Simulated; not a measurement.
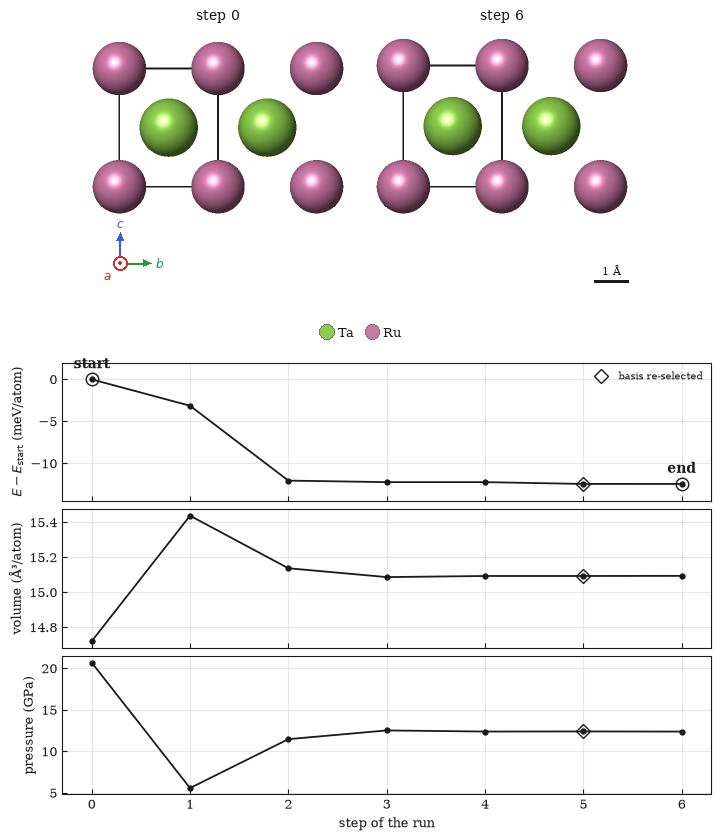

First and last geometry of a relaxation of crystalline TaRu (set up in P4/mmm), with the history of the run. The picture is a spheres-only view of the cell of the calculation, repeated 1 × 2 × 1 with one cell outlined, seen along the a axis.

Case: biaxial strain in the a-b plane of -4.5 %; c and atoms relaxed.

Computed with an electronic-structure code, DFT r2SCAN, scalar-relativistic, plane waves, PAW. (plane-wave cutoff 500 eV; k-point mesh 18 × 18 × 16; occupations gaussian; smearing width 0.1 eV; no spin polarisation; cell relaxed at fixed a, b, gamma; force threshold 0.008 eV/Å; at most 40 steps)

Did the run converge, and what did it change?

The run was cut off at its time limit before it had confirmed the relaxation, so the last structure need not be the relaxed one. Over 5 accepted moves (6 points after the start) the energy falls by 12.4 meV per atom. All forces vanish by symmetry, so only the cell relaxes. The pressure goes from 20.71 to 12.40 GPa. The SCF was repeated once at an unchanged geometry on a basis and grid sized afresh for the cell, which shifted the energy by 0.2 meV per atom at most. The atoms keep their places relative to the cell (all moves are under 0.005 Å). Cell: a = b unchanged at 2.906 Å, c 3.485 → 3.574 Å (+2.5 %). Volume +2.5 %. Some distances before and after: Ru–Ta 2.695 → 2.723 Å. The space group stays P4/mmm (No. 123). Cost: 7.8 min on 1 thread of AMD EPYC (Zen 3) (shared host), peak memory 0.68 GiB.
